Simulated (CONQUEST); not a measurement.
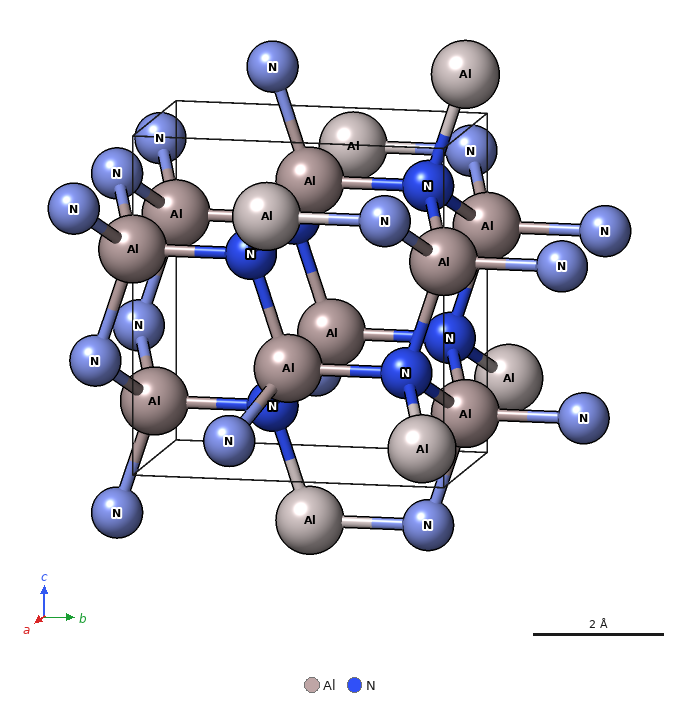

*The starting structure (ball-and-stick view of the cell of the calculation, seen slightly off an axis; neighbours outside the cell are drawn fainter).*

AlN: geometry relaxation (part 1 of 2)

The run: geometry relaxation of AlN (P6₃mc, 8 atoms in the cell). Method and program: Kohn-Sham DFT of a periodic cell, LDA, PseudoDojo NC LDA, no spin polarisation (CONQUEST 1.3).

The structure derives from an entry of the Crystallography Open Database. The geometry was changed: volume scaled by 0.96.

What the program printed
```
Simulation cell dimensions:     5.8032 a0 x     9.2855 a0 x    10.0515 a0

      Atomic coordinates (a0)
         Atom         X         Y         Z  Species
            1    0.0000    4.6428    3.3505        1
            2    2.9016    4.6428    8.3762        1
            3    0.0000    0.0000    6.7010        1
            4    2.9016    0.0000    1.6752        1
            5    0.0000    8.1712    3.3505        2
            6    2.9016    8.1712    8.3762        2
            7    0.0000    3.5285    6.7010        2
            8    2.9016    3.5285    1.6752        2

         Monkhorst-Pack mesh:   6 x   4 x   3 gamma-centred
        This calculation includes non-local pseudopotentials,
         with a maximum core radius of      8.23709393

    Job title: AlN
    Job to be run: CG atomic relaxation

    Ground state search:
      Support functions represented with PAO basis
      1:1 PAO to SF mapping
      Non-spin-polarised electrons
      Solving for the K matrix using diagonalisation
      Using Fermi-Dirac smearing

    Integration grid size:     20 x   32 x   32

    Integration grid spacing:  0.290 a0 x 0.290 a0 x 0.314 a0

    Number of species:  2
    --------------------------------------------------------
    |   #  mass (au)  Charge (e)  SF Rad (a0)  NSF  Label  |
    --------------------------------------------------------
    |   1     26.980       3.000        8.795   13  Al     |
    |   2     14.010       5.000        5.968   13  N      |
    --------------------------------------------------------
          SCF tolerance:                 0.00000100
          SCF iterations:               100

    LibXC version:  6. 2. 2
    Using the LDA functional Slater exchange
    Using the LDA functional Perdew & Wang

           radial cut-off to be used is taken to be max PAO cut-off radius for this species:    8.237094

           greatest ang. mom. for making density from PAOs:  2

           radial cut-off to be used is taken to be max PAO cut-off radius for this species:    5.483972

           greatest ang. mom. for making density from PAOs:  2
    Minimum blocs/proc is      320. Maximum blocs/proc is      320
    set_atom_dens: In set_atomic_density, electrons :      32.000000000000
 matrix_size & matrix_size_padH =          104         104

    Screened ion int: energy:     -33.234405907613 Ha

    cg_run: starting relaxation with backtracking line minimisation
    cg_run: Tolerance:   0.0010 Ha/a0 Maximum steps:   30
      PulayMixSC: Starting Pulay mixing, A_up =  0.500 A_dn =  0.500
      PulayMixSC: Spin non-polarised calculation.
      PulayMixSC: with Kerker preconditioning, q0 =  0.100
          Harris-Foulkes Energy            :       -51.635708951652468 Ha
      PulayMixSC: Pulay iteration     1 residual:              0.13350E-01
          Harris-Foulkes Energy            :       -51.325255909325683 Ha
      PulayMixSC: Pulay iteration     2 residual:              0.39380E-02
          Harris-Foulkes Energy            :       -51.317265014538272 Ha
      PulayMixSC: Pulay iteration     3 residual:              0.17479E-02
          Harris-Foulkes Energy            :       -51.315259116671164 Ha
      PulayMixSC: Pulay iteration     4 residual:              0.59748E-04
          Harris-Foulkes Energy            :       -51.315261535967380 Ha
      PulayMixSC: Pulay iteration     5 residual:              0.35185E-04
          Harris-Foulkes Energy            :       -51.315260973059935 Ha
      PulayMixSC: Pulay iteration     6 residual:              0.14118E-05
          Harris-Foulkes Energy            :       -51.315260972288257 Ha
      PulayMixSC: Pulay iteration     7 residual:              0.31203E-06
      PulayMixSC: Reached SCF tolerance of  0.31203E-06 after      7 iterations
      | Number of electrons      =        32.000032
      |* Harris-Foulkes energy   =       -51.315260972288257 Ha
      |* DFT total energy        =       -51.315260972015203 Ha

      force: Forces on atoms (Ha/a0)
      force:  Atom   X              Y              Z
      force:     1   0.0000000000  -0.0031189896   0.0000511155
      force:     2  -0.0000000000  -0.0031189896   0.0000511155
      force:     3  -0.0000000000  -0.0031189896  -0.0000511155
      force:     4  -0.0000000000  -0.0031189896  -0.0000511155
      force:     5  -0.0000000000   0.0030662025   0.0003266296
      force:     6   0.0000000000   0.0030662025   0.0003266296
      force:     7  -0.0000000000   0.0030662025  -0.0003266296
      force:     8   0.0000000000   0.0030662025  -0.0003266296

      force: Maximum force :        0.00311899(Ha/a0) on atom         3 in y direction
      force: Force Residual:        0.00310153 Ha/a0
      force: Total stress:         -3.85783341     0.00000000     0.00000000 GPa
                             0.00000000    -7.05494725     0.00000000
                             0.00000000     0.00000000    -5.44112971
      force: Average pressure:      5.45130345 GPa

      get_E_and_F: Change in energy during last step of electronic optimisation:  0.77168E-09

    GeomOpt - Iter:    0 MaxF:   0.00311899 Ha/a0 E:     -51.31526097 Ha dE:     0.00000000 Ha

    cg_run: gamma =   0.00000000
      back_lm: Initial energy is       -51.315261 Ha
      PulayMixSC: Starting Pulay mixing, A_up =  0.500 A_dn =  0.500
      PulayMixSC: Spin non-polarised calculation.
      PulayMixSC: with Kerker preconditioning, q0 =  0.100
          Harris-Foulkes Energy            :       -51.315326060900816 Ha
      PulayMixSC: Pulay iteration     1 residual:              0.13403E-04
          Harris-Foulkes Energy            :       -51.315325966733333 Ha
      PulayMixSC: Pulay iteration     2 residual:              0.55628E-05
          Harris-Foulkes Energy            :       -51.315325950880883 Ha
      PulayMixSC: Pulay iteration     3 residual:              0.74606E-06
      PulayMixSC: Reached SCF tolerance of  0.74606E-06 after      3 iterations
      | Number of electrons      =        32.000028
      |* Harris-Foulkes energy   =       -51.315325950880883 Ha
      |* DFT total energy        =       -51.315325950010781 Ha
      get_E_and_F: Change in energy during last step of electronic optimisation:  0.15852E-07

      force: Forces on atoms (Ha/a0)
      force:  Atom   X              Y              Z
      force:     1  -0.0000000000  -0.0021920731   0.0000120086
      force:     2  -0.0000000000  -0.0021920731   0.0000120086
      force:     3  -0.0000000000  -0.0021920731  -0.0000120086
      force:     4   0.0000000000  -0.0021920731  -0.0000120086
      force:     5   0.0000000000   0.0020015765   0.0001579963
      force:     6   0.0000000000   0.0020015765   0.0001579963
      force:     7   0.0000000000   0.0020015765  -0.0001579963
      force:     8   0.0000000000   0.0020015765  -0.0001579963

      force: Maximum force :        0.00219207(Ha/a0) on atom         1 in y direction
      force: Force Residual:        0.00210198 Ha/a0
      force: Total stress:         -4.16075622     0.00000000     0.00000000 GPa
                             0.00000000    -6.83003258     0.00000000
                             0.00000000     0.00000000    -5.86731658
      force: Average pressure:      5.61936846 GPa

      back_lm: Exit after    1 iterations with energy       -51.315326 Ha

      Simulation cell dimensions:     5.8032 a0 x     9.2855 a0 x    10.0515 a0

      Atomic coordinates (a0)
         Atom         X         Y         Z  Species
            1    0.0000    4.6396    3.3505        1
            2    2.9016    4.6396    8.3763        1
            3   -0.0000    9.2824    6.7009        1
            4    2.9016    9.2824    1.6752        1
            5   -0.0000    8.1743    3.3508        2
            6    2.9016    8.1743    8.3765        2
            7   -0.0000    3.5316    6.7006        2
            8    2.9016    3.5316    1.6749        2

    GeomOpt - Iter:    1 MaxF:   0.00219207 Ha/a0 E:     -51.31532595 Ha dE:    -0.00006498 Ha

    Force Residual:              0.00210198 Ha/a0
    Maximum force:               0.00219207 Ha/a0
    Force tolerance:             0.00100000 Ha/a0
    Energy change:              -0.00006498 Ha
    cg_run: gamma =   0.45930678
      back_lm: Initial energy is       -51.315326 Ha
      PulayMixSC: Starting Pulay mixing, A_up =  0.500 A_dn =  0.500
      PulayMixSC: Spin non-polarised calculation.
      PulayMixSC: with Kerker preconditioning, q0 =  0.100
          Harris-Foulkes Energy            :       -51.315371236398889 Ha
      PulayMixSC: Pulay iteration     1 residual:              0.15260E-04
          Harris-Foulkes Energy            :       -51.315371115061289 Ha
      PulayMixSC: Pulay iteration     2 residual:              0.63258E-05
          Harris-Foulkes Energy            :       -51.315371094429580 Ha
      PulayMixSC: Pulay iteration     3 residual:              0.80170E-06
      PulayMixSC: Reached SCF tolerance of  0.80170E-06 after      3 iterations
      | Number of electrons      =        32.000027
      |* Harris-Foulkes energy   =       -51.315371094429580 Ha
      |* DFT total energy        =       -51.315371093391832 Ha
      get_E_and_F: Change in energy during last step of electronic optimisation:  0.20632E-07

      force: Forces on atoms (Ha/a0)
      force:  Atom   X              Y              Z
      force:     1  -0.0000000000  -0.0011477352  -0.0000708389
      force:     2   0.0000000000  -0.0011477352  -0.0000708389
      force:     3   0.0000000000  -0.0011477352   0.0000708389
      force:     4   0.0000000000  -0.0011477352   0.0000708389
      force:     5  -0.0000000000   0.0010591181   0.0000870418
      force:     6   0.0000000000   0.0010591181   0.0000870418
      force:     7   0.0000000000   0.0010591181  -0.0000870418
      force:     8  -0.0000000000   0.0010591181  -0.0000870418

      force: Maximum force :        0.00114774(Ha/a0) on atom         2 in y direction
      force: Force Residual:        0.00110716 Ha/a0
      force: Total stress:         -4.24531053     0.00000000     0.00000000 GPa
                             0.00000000    -6.34778283     0.00000000
                             0.00000000     0.00000000    -6.09572849
      force: Average pressure:      5.56294061 GPa

      back_lm: Exit after    1 iterations with energy       -51.315371 Ha

      Simulation cell dimensions:     5.8032 a0 x     9.2855 a0 x    10.0515 a0

      Atomic coordinates (a0)
         Atom         X         Y         Z  Species
            1    0.0000    4.6360    3.3506        1
            2    2.9016    4.6360    8.3763        1
            3   -0.0000    9.2788    6.7009        1
            4    2.9016    9.2788    1.6752        1
            5    0.0000    8.1777    3.3511        2
            6    2.9016    8.1777    8.3768        2
            7    0.0000    3.5350    6.7003        2
            8    2.9016    3.5350    1.6746        2

    GeomOpt - Iter:    2 MaxF:   0.00114774 Ha/a0 E:     -51.31537109 Ha dE:    -0.00004514 Ha
```

Launch command: `Conquest`.
